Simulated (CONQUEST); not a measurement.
# Energy of Mg along an even scaling of the cell

System: Mg (P6₃/mmc, 4 atoms in the cell).
Method: Kohn-Sham DFT of a periodic cell, LDA, PseudoDojo NC LDA, no spin polarisation (CONQUEST 1.3).

The 7 runs differ only in the geometry, by an even scaling of the cell at fixed fractional positions. The structure derives from an entry of the Crystallography Open Database.

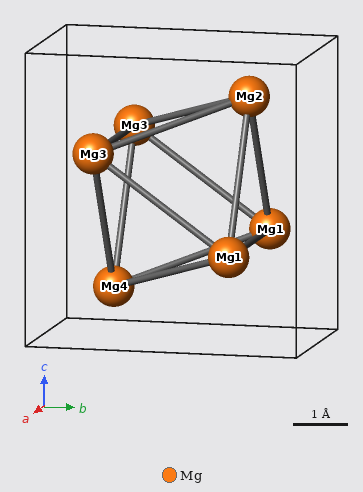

Figure 1. The structure of run 4 (ball-and-stick view of the cell of the calculation, seen slightly off an axis; atoms are numbered from 1 in the order of the input).

## Input of run 4
```
IO.Title Mg
IO.Coordinates coords.dat
IO.FractionalAtomicCoords T
IO.Iprint 2
IO.Iprint_init 1
General.NumberOfSpecies 1
General.PseudopotentialType hamann
AtomMove.TypeOfRun static
AtomMove.FullStress T
Grid.PointsAlongX 32
Grid.PointsAlongY 60
Grid.PointsAlongZ 60
DM.SolutionMethod diagon
Diag.MPMesh T
Diag.GammaCentred T
Diag.MPMeshX 8
Diag.MPMeshY 5
Diag.MPMeshZ 5
Diag.kT 0.00183747
minE.SCTolerance 1e-6
SC.MaxIters 100
IO.AtomChargeOutput T
%block ChemicalSpeciesLabel
1 24.310 Mg
%endblock
```

Command:
```bash
OMP_NUM_THREADS=1 Conquest
```

Lattice vectors (Å) and fractional positions of run 4:
```
   3.209300    0.000000    0.000000
   0.000000    5.210300    0.000000
   0.000000    0.000000    5.558671
Mg  0.000000  0.750000  0.333333
Mg  0.500000  0.750000  0.833333
Mg  0.000000  0.250000  0.666667
Mg  0.500000  0.250000  0.166667
```

Run 3 has the same physical settings and fractional positions; its lattice vectors (Å) are:
```
   3.187760    0.000000    0.000000
   0.000000    5.175330    0.000000
   0.000000    0.000000    5.521363
```

## Results, with one run withheld

```tsv
run	volume per atom (Å³)	free energy per atom, from the lowest run given (meV)	pressure (GPa)
1	21.843	0.00	0.31
2	22.308	0.18	−0.43
3	22.772	?	?
4	23.237	6.63	−1.70
5	23.702	12.37	−2.24
6	24.167	19.60	−2.75
7	24.631	28.14	−3.15
```

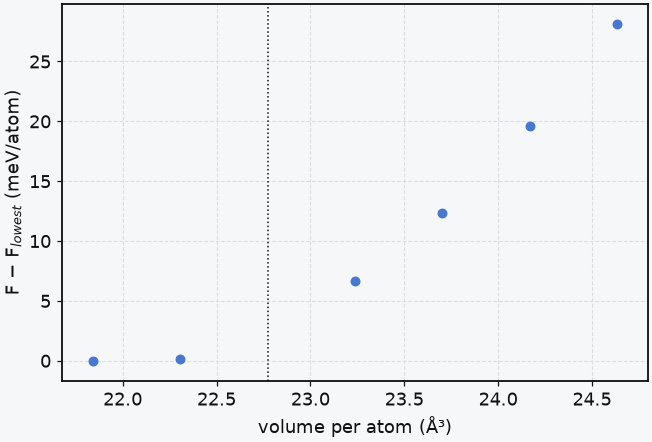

Figure 2. Free energy per atom of the runs given; the dotted line marks run 3.

What should run 3 give?

A cubic polynomial in V^(−2/3) (the Birch–Murnaghan form), fitted to the 6 runs given, misses them by at most 0.03 meV per atom. With x = V^(−2/3) − 0.12265 Å⁻², it reads F = 7.0816 − 3145.9 x + 3.3664e+05 x² + 7.77e+05 x³ (meV per atom). At run 3 it gives 2.48 meV per atom, and the run itself gives 2.49. The slope of the fit gives a pressure −dF/dV of −1.12 GPa there, and the run prints −1.15 GPa. The fit has its minimum at 22.030 Å³ per atom, where V d²F/dV² gives 36.4 GPa. Cell shape and fractional positions are held, so this is the stiffness under even scaling; the relaxed bulk modulus wasn't computed.

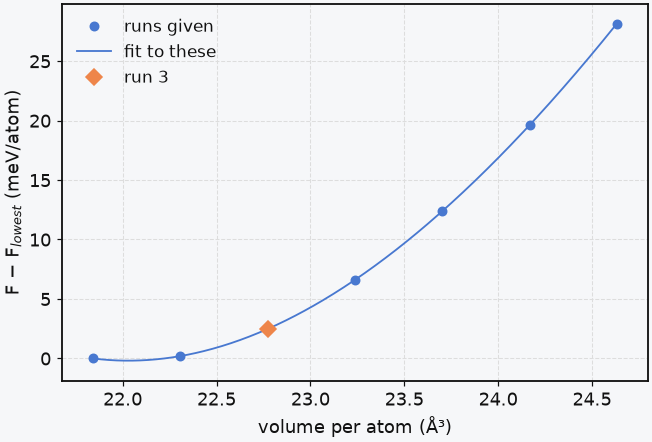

Figure 3. The fit and the withheld run.

## Some lines of the output (run 3)
```
[...]
      Using Fermi-Dirac smearing
          Free Energy (E-TS)               :      -237.074197169825737 Ha
          DFT Total Energy                 :      -237.066259653139923 Ha
          Free Energy (E-TS)               :      -237.068858415324001 Ha
          DFT Total Energy                 :      -237.067090008470501 Ha
          Free Energy (E-TS)               :      -237.067664901682434 Ha
          DFT Total Energy                 :      -237.067265331372028 Ha
          Free Energy (E-TS)               :      -237.067663589462882 Ha
          DFT Total Energy                 :      -237.067265219406153 Ha
          Free Energy (E-TS)               :      -237.067663865407070 Ha
          DFT Total Energy                 :      -237.067265505498938 Ha
      | Free Energy as E-TS      =      -237.067663865407070 Ha
      |* DFT total energy        =      -237.067265505498938 Ha
    force: Average pressure:     -1.14735625 GPa
```

Notes: With a small basis of atomic orbitals these values can differ much from converged plane-wave results.

Run times: 7 timed runs behind this (LDA equation of state) took 29 to 35 s of wall time each (median 32 s), on one thread of Intel Xeon Platinum 8488C (Sapphire Rapids). The hosts were shared with other jobs.
